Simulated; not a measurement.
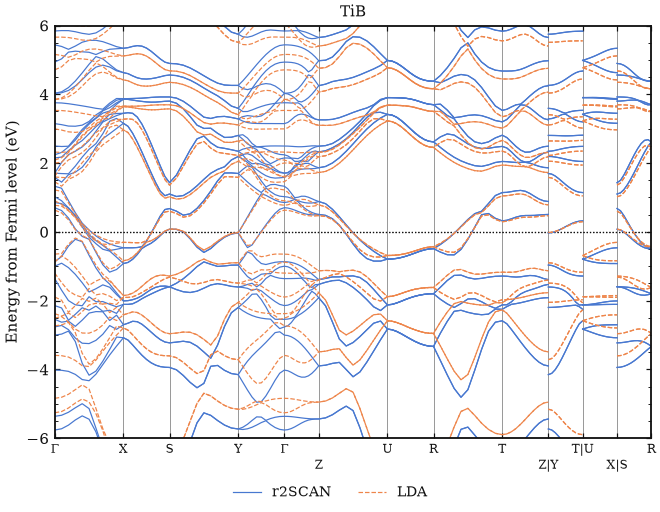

Band structures of TiB, space group Pnma, 8 atoms in the cell (a = 6.12 Å, b = 3.06 Å, c = 4.56 Å, α = 90.00°, β = 90.00°, γ = 90.00°), by two methods on the same cell. Each is counted from its own Fermi level.

Q: What changes from one method to the other?

A: Both give a metal. Levels within 1 eV of the Fermi level in either run differ by 0.07 eV on average and by 0.25 eV at most (between Y and Γ). Filled levels 1 to 5 eV under it lie 0.26 eV deeper on average in r2SCAN than in LDA.

Settings. r2SCAN: built-in PAW, no spin polarisation, no spin-orbit coupling, 5×9×6 k mesh, 500 eV cutoff, Fermi-Dirac smearing of 0.05 eV. LDA: built-in PAW, no spin polarisation, no spin-orbit coupling, 5×9×6 k mesh, 420 eV cutoff, Fermi-Dirac smearing of 0.05 eV.

In reduced coordinates of the cell that was run, X is (0, 0.5, 0), S is (0, 0.5, 0.5), Y is (0, 0, 0.5), Z is (0.5, 0, 0), U is (0.5, 0.5, 0), R is (0.5, 0.5, 0.5) and T is (0.5, 0, 0.5). The cell is at −11 GPa in LDA and −2 GPa in r2SCAN. The PAW data sets were made with another functional.

Wall times with 8 atoms in the input: LDA band structure, 18 s on 4 threads of AMD EPYC (Zen 3); r2SCAN band structure, 35 s on 4 threads of Intel Xeon at 2.5 GHz (Skylake/Cascade Lake). The times give a sense of scale, and aren't a controlled comparison. The hosts were shared with other jobs. The program was a development build.
